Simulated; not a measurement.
A series of calculations on BC$_{26}$

## 1. Relaxation

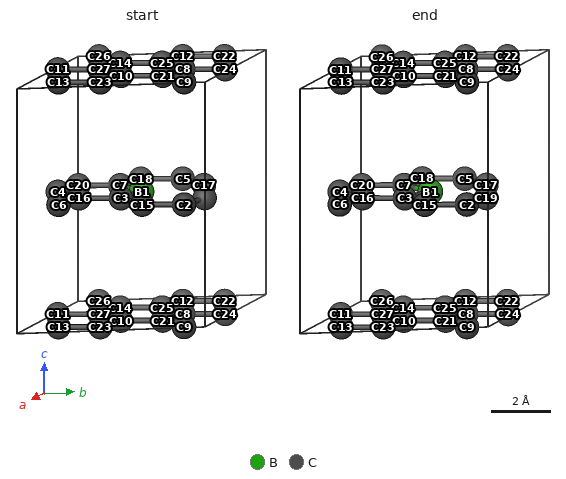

The structure of a defect cell of composition BC₂₆ before (left) and after (right) a relaxation, at one scale.

A ball-and-stick model of the cell of the calculation (origin shifted), seen slightly off an axis.

Case: B after trading places with the vacancy, charge +0, atoms relaxed.

Theory: DFT PBE, scalar-relativistic, plane waves, PAW. Settings: plane-wave cutoff 420 eV; k-point mesh 4 × 4 × 3; occupations gaussian; smearing width 0.1 eV; no spin polarisation; atoms relaxed in a fixed cell; force threshold 0.02 eV/Å; at most 60 steps.

### Describe what moved and what it gained.

The largest move is that of B1, 0.20 Å roughly along +b. By element the largest moves are B 0.20 Å, C 0.08 Å. The lattice vectors keep their values. Among the contacts that change: B1–C7 1.424 → 1.540 Å, B1–C3 1.424 → 1.532 Å, C4–C20 1.424 → 1.460 Å, C5–C15 1.424 → 1.404 Å. Bond angles that change, for instance: C3–B1–C7 120.0° → 110.0°, C4–C16–C6 120.0° → 114.1°, C5–C18–C7 120.0° → 114.6°. The energy falls by 0.449 eV per cell of the calculation in 6 geometry steps. Largest force component: 2.7 eV/Å at the start, 0.012 eV/Å at the end.

Limits of the set-up: the periodic images lie only 6.5 Å apart, so the values are limited by the cell's size.

## 2. Relaxation

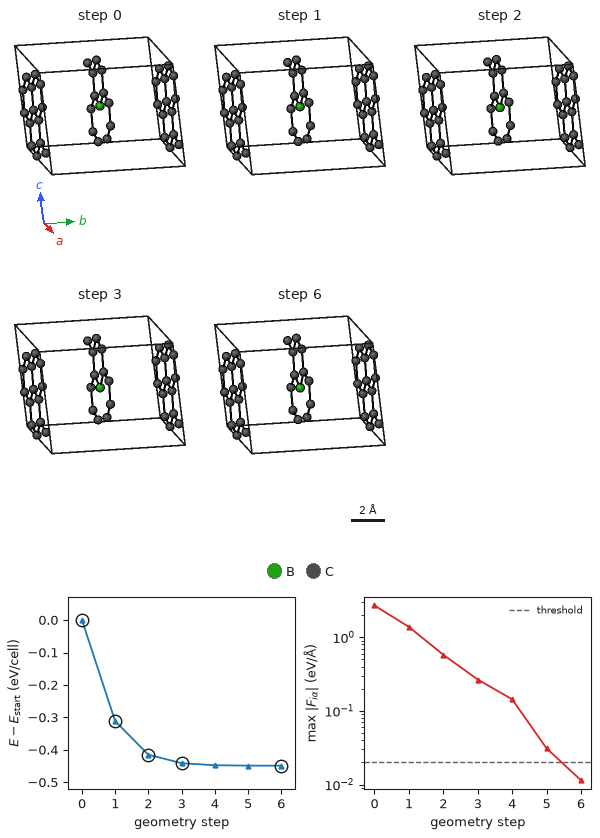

Frames of a relaxation of a defect cell of composition BC26, marked on the history of the run. The picture is a ball-and-stick view of the cell of the calculation, reduced to other axes (origin shifted), seen slightly off an axis. Lengths and directions refer to the drawn axes.

Case: B on a C site beside a C vacancy, charge +0, atoms relaxed.

Theory: DFT PBE, scalar-relativistic, plane waves, PAW.

The input:
```yaml
crystal:
  lattice:
    - [6.1663319712, 2.1360800542, 0.0]
    - [-1.2332663942, -6.4082401623, 0.0]
    - [0.0, 0.0, -8.4654495156]
  atoms:
    - { symbol: B, position: [0.1428571429, 0.7142857143, 0.75] }
    - { symbol: C, position: [0.5714285714, 0.8571428571, 0.75] }
    - { symbol: C, position: [0.2857142857, 0.4285714286, 0.75] }
    - { symbol: C, position: [0.0, 0.0, 0.75] }
    - { symbol: C, position: [0.7142857143, 0.5714285714, 0.75] }
    - { symbol: C, position: [0.4285714286, 0.1428571429, 0.75] }
    - { symbol: C, position: [0.8571428571, 0.2857142857, 0.75] }
    - { symbol: C, position: [0.1428571429, 0.7142857143, 0.25] }
    - { symbol: C, position: [0.5714285714, 0.8571428571, 0.25] }
    - { symbol: C, position: [0.2857142857, 0.4285714286, 0.25] }
    - { symbol: C, position: [0.0, 0.0, 0.25] }
    - { symbol: C, position: [0.7142857143, 0.5714285714, 0.25] }
    - { symbol: C, position: [0.4285714286, 0.1428571429, 0.25] }
    - { symbol: C, position: [0.8571428571, 0.2857142857, 0.25] }
    - { symbol: C, position: [0.5238095238, 0.619047619, 0.75] }
    - { symbol: C, position: [0.2380952381, 0.1904761905, 0.75] }
    - { symbol: C, position: [0.9523809524, 0.7619047619, 0.75] }
    - { symbol: C, position: [0.6666666667, 0.3333333333, 0.75] }
    - { symbol: C, position: [0.380952381, 0.9047619048, 0.75] }
    - { symbol: C, position: [0.8095238095, 0.0476190476, 0.75] }
    - { symbol: C, position: [0.3333333333, 0.6666666667, 0.25] }
    - { symbol: C, position: [0.7619047619, 0.8095238095, 0.25] }
    - { symbol: C, position: [0.4761904762, 0.380952381, 0.25] }
    - { symbol: C, position: [0.1904761905, 0.9523809524, 0.25] }
    - { symbol: C, position: [0.9047619048, 0.5238095238, 0.25] }
    - { symbol: C, position: [0.619047619, 0.0952380952, 0.25] }
    - { symbol: C, position: [0.0476190476, 0.2380952381, 0.25] }
basis:
  ecutwfc: 420
  xc_grid: 2
kpoints:
  mp_grid: { grid: [4, 4, 3], shift: [0.0, 0.0, 0.0] }
hamiltonian:
  xc: pbe
scf:
  occupations: { method: gaussian, width: 0.1 }
output:
  forces: true
  stress: false
  eigenvalues: true
  write_density: true
  write_potential: true
  elf: true
  volumetric_format: npy
relax:
  adjacent_minimum: "off"
  f_tol: 0.02
  max_steps: 60
```

Launched with:
```bash
dft run input.yaml --threads 4 --pin off --max-ram 10240MiB --backend cpu --events-out ev --progress --plain --runs-dir out
```

### What happens along the run?

After 6 geometry steps the energy has fallen by 0.449 eV per cell of the calculation. Largest force component: 2.7 eV/Å at the start, 0.011 eV/Å at the end. B1 moves most: 0.18 Å along [−1 0 −3]. Largest moves by element: B 0.18 Å, C 0.09 Å. The cell doesn't change. Among the contacts that change: B1–C19 1.424 → 1.540 Å, B1–C17 1.424 → 1.532 Å, C6–C16 1.424 → 1.460 Å, C2–C19 1.424 → 1.404 Å. Among the angles between lasting bonds that change: C17–B1–C19 120.0° → 110.0°, C16–C4–C20 120.0° → 114.1°, C15–C2–C19 120.0° → 114.6°. Cost: 69 s on 4 threads of Intel(R) Xeon(R) Platinum 8375C CPU @ 2.90GHz (Ice Lake) (shared host), peak memory 1.1 GiB. From step 0 to 1: B1 moves most (0.04 Å), energy −0.312 eV per cell of the calculation. From step 1 to 2: B1 moves most (0.05 Å), energy −0.103 eV per cell of the calculation. From step 2 to 3: B1 moves most (0.07 Å), energy −26.1 meV per cell of the calculation. From step 3 to 6: C7 moves most (0.02 Å), energy −7.7 meV per cell of the calculation.

| step | E − E(0), meV/atom | largest force component, eV/Å |
| --- | --- | --- |
| 0 | 0.00 | 2.6997 |
| 1 | -11.54 | 1.3817 |
| 2 | -15.36 | 0.5783 |
| 3 | -16.33 | 0.2668 |
| 4 | -16.57 | 0.1437 |
| 5 | -16.61 | 0.0310 |
| 6 | -16.62 | 0.0114 |

Limits of the set-up: the periodic images lie only 6.5 Å apart, so the values are limited by the cell's size.

## 3. Path

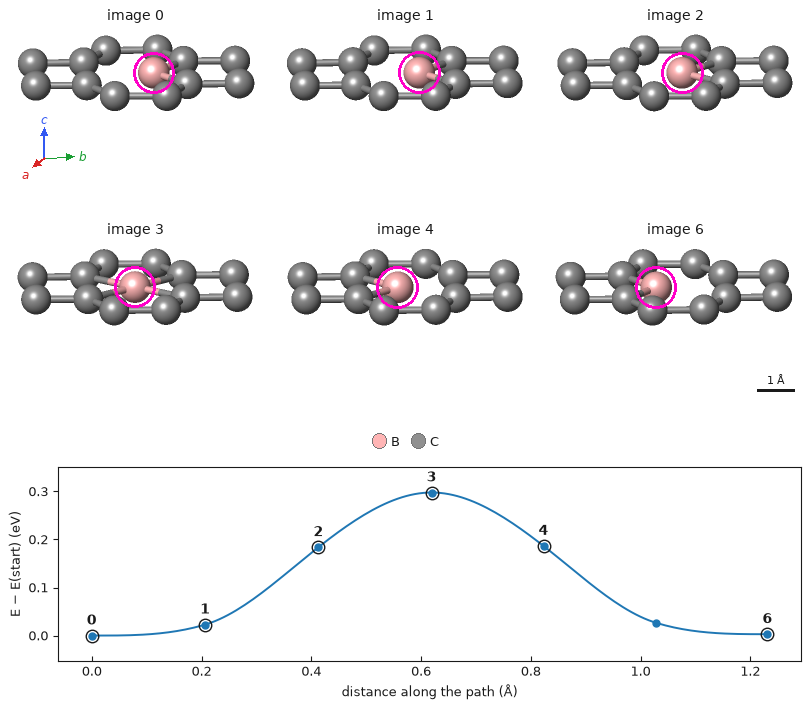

A nudged-elastic-band calculation for a defect cell of composition BC26 (27 atoms in the cell). Images are numbered from 0 (start) to 6 (end). The picture is a ball-and-stick view of the atoms within 3.5 Å of the middle of the path, seen slightly off an axis. The moving atom is ringed, with any periodic copies. Bonds to atoms that aren't drawn are left out.

The calculation used an electronic-structure code, DFT PBE, scalar-relativistic, plane waves, PAW. Settings: plane-wave cutoff 420 eV; k-point mesh 4 × 4 × 3; Gaussian smearing 0.1 eV; 5 movable images; climbing image.

Question: Read off the barrier and say what moves.

Answer: The barrier is about 0.298 eV in both directions, with image 3 at the top; the ends have nearly the same energy. The B atom travels furthest, 1.05 Å from end to end, roughly along −b, on a straight line. At the highest image its nearest neighbour (C) is 1.81 Å away, against 1.53 Å at the start, and the surrounding atoms stand up to 0.05 Å off the mean of their end positions. Breaking: 2 B–C (1.53–1.54 → 2.25–2.30 Å). Forming: 2 B–C (2.25–2.30 → 1.53–1.54 Å). The band converged in 6 iterations, with a climbing image at the top.

Limits of the set-up: the periodic images lie only 6.5 Å apart, so the values are limited by the cell's size.

The run took 7.3 min on 4 threads of Intel(R) Xeon(R) Platinum 8375C CPU @ 2.90GHz (Ice Lake) (shared host), peak memory 2.7 GiB.
